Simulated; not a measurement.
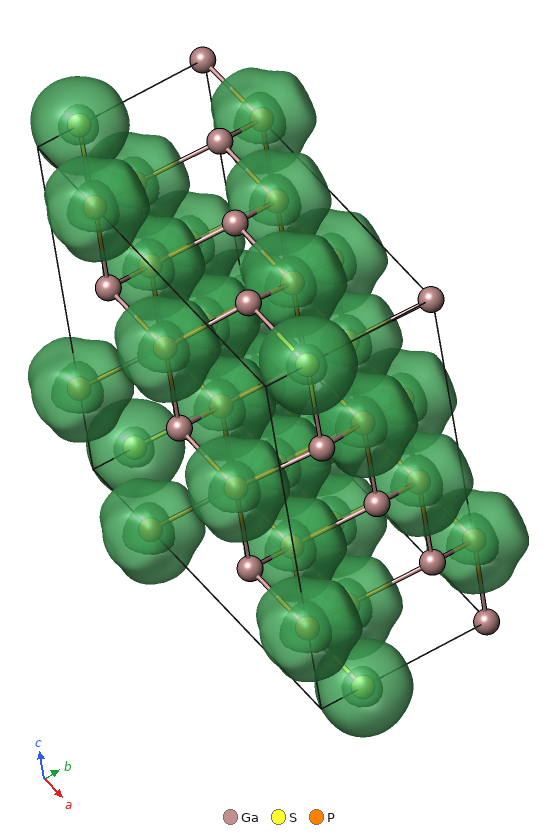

Ga16P15S (cell with a defect). Isosurface of the ELF at 0.65 (green), seen slightly off an axis. Core shells and regions of very low density are left out. Sticks mark near contacts.

Spin-polarised.

Level of theory: DFT PBE, scalar-relativistic, plane waves, PAW.

Core electrons are frozen (PAW), and the valence fields are smoothed inside the atomic spheres.

Q: Identify the bonds, lone pairs and shells in this picture.

A: At this value the surface marks out 15 regions on P in which the atom's valence shell and bonds are merged and one region on S in which the atom's valence shell and bonds are merged, counted in one cell of 32 atoms. Any copies at cell faces, edges or corners count once.

Values along the shortest contacts:
Ga–P (2.37 Å): the ELF peaks at about 0.90 in the valence shell of P, 0.7 Å from its nucleus, and is about 0.75 at the midpoint. Ga–S (2.47 Å): the ELF peaks at about 0.90 in the valence shell of S, 0.8 Å from its nucleus, and is about 0.65 at the midpoint.

The PBE relaxation behind this (32 atoms in its input) needed 84 s of wall time on 8 threads of Arm Neoverse V1, with a peak memory of 2.5 GiB. Command: `dft run input.yaml --threads 8 --pin off --max-ram 16384MiB --backend cpu --events-out ev --progress --plain --runs-dir out`. The host was shared, and the program was a development build.
